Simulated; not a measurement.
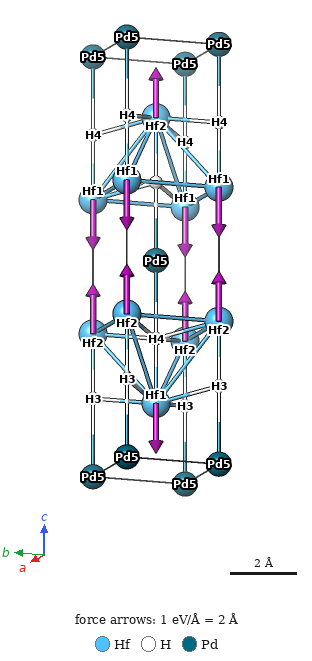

A changed version of a symmetric starting cell of Hf₂H₂Pd (made from another compound by putting Hf in place of Ti), with the computed forces as purple arrows. Besides, all lengths are scaled by +0.6 % (volume +1.7 %). Style: ball-and-stick. Shown: the conventional cell (2 times the calculation's cell), from a free direction. Lengths and directions refer to the drawn axes.

These are results of DFT PBE, scalar-relativistic, plane waves, PAW, not measurements. Settings: plane-wave cutoff 420 eV; k-point mesh 16 × 16 × 16; occupations gaussian; smearing width 0.1 eV; no spin polarisation.

### Describe the distortion and the response.

The atoms keep their fractional coordinates. No relaxation follows. The starting cell wasn't computed here and needn't be at equilibrium, so pressure and forces aren't due to the change alone. Among the bonded contacts that change: Hf–Hf 3.140 → 3.158 Å, Hf–Hf 2.958 → 2.974 Å, H–Pd 2.413 → 2.427 Å, H–Hf 2.119 → 2.131 Å. The space group stays I4/mmm (No. 139). The pressure is 9.3 GPa (not all of it need come from the change, since the unchanged cell can be under pressure at this level too). The principal stresses (compression positive) are 5.4 GPa along c and 11.3 GPa across it. The largest forces, 0.79 eV/Å, act on Hf1 and Hf2; on Hf1 it points along −c.

Run time: the PBE single point behind this (5 atoms in its input) took 35 s of wall time on one thread (processor not recorded). The program was a development build.
